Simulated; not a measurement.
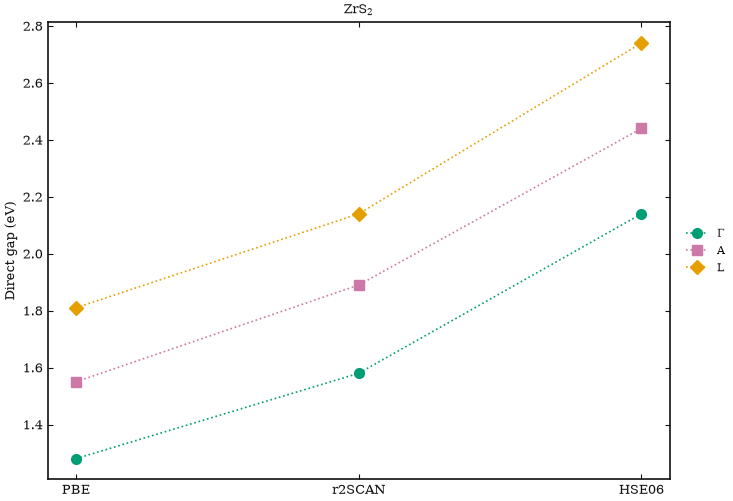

Direct gap at each named k point, by several methods on one cell of ZrS2, space group C2/m (No. 12), 3 atoms in the primitive cell, relaxed with r2SCAN+rVV10, then under +3.96 % uniaxial y strain; a = 3.67 Å, b = 3.78 Å, c = 5.86 Å, α = 90.00°, β = 90.00°, γ = 119.05°. All runs are without spin-orbit coupling and carry no moments. Points keep the names that they have in the unstrained cell. The names follow the standardised cell of this lattice; in reduced coordinates of the cell that was run, A is (0, 0, 0.5) and L is (0.5, 0, 0.5). The smallest gap is indirect or lies off these points.

Question: Does HSE06 open these direct gaps by one amount over PBE?

Answer: The shifts are +0.86 eV at Γ, +0.89 eV at A and +0.93 eV at L, and at points that aren't plotted +1.16 eV (K), +1.16 eV (H) and +0.99 eV (M): over the named points that both runs hold, a spread of 0.30 eV on a mean of 1.00 eV, so one shift describes them only roughly.

Question: How do the methods rank at Γ?

Answer: From low to high: PBE 1.28, r2SCAN 1.58, HSE06 2.14 eV.

| method | program | Γ (eV) | A (eV) | L (eV) |
| --- | --- | --- | --- | --- |
| PBE | unnamed code | 1.28 | 1.55 | 1.81 |
| r2SCAN | unnamed code | 1.58 | 1.89 | 2.14 |
| HSE06 | unnamed code | 2.14 | 2.44 | 2.74 |

Settings. PBE: built-in PAW set, 12×12×4 k mesh, 420 eV cutoff, Fermi-Dirac smearing of 0.02 eV. r2SCAN: built-in PAW set, 12×12×4 k mesh, 500 eV cutoff, fixed occupations. HSE06: built-in PAW set, 6×6×4 k mesh, 420 eV cutoff, fixed occupations.

LDA, GGA and most meta-GGA functionals understate gaps. r2SCAN and HSE06: the PAW data sets were made with another functional. HSE06: the k mesh is thin for exact exchange. Over all k points computed the smallest gap is 0.93 eV in PBE, 1.23 eV in r2SCAN and 1.73 eV in HSE06. The names follow the standardised cell of this lattice; in reduced coordinates of the cell that was run, K is (0.333, 0.333, 0), H is (0.333, 0.333, 0.5) and M is (0.5, 0, 0).

Wall time of the runs with 3 atoms in the input: PBE single point, 3.6 s; r2SCAN single point, 7.7 s; HSE06 single point, 76 s. They ran on 4 threads of Intel Xeon Platinum 8259CL (Skylake/Cascade Lake). Launch command: `dft run input.yaml --threads 4 --pin off --max-ram 5529MiB --backend cpu --events-out ev --progress --plain --runs-dir out`. This isn't a like-for-like benchmark. The hosts were shared with other jobs. The program was a development build.
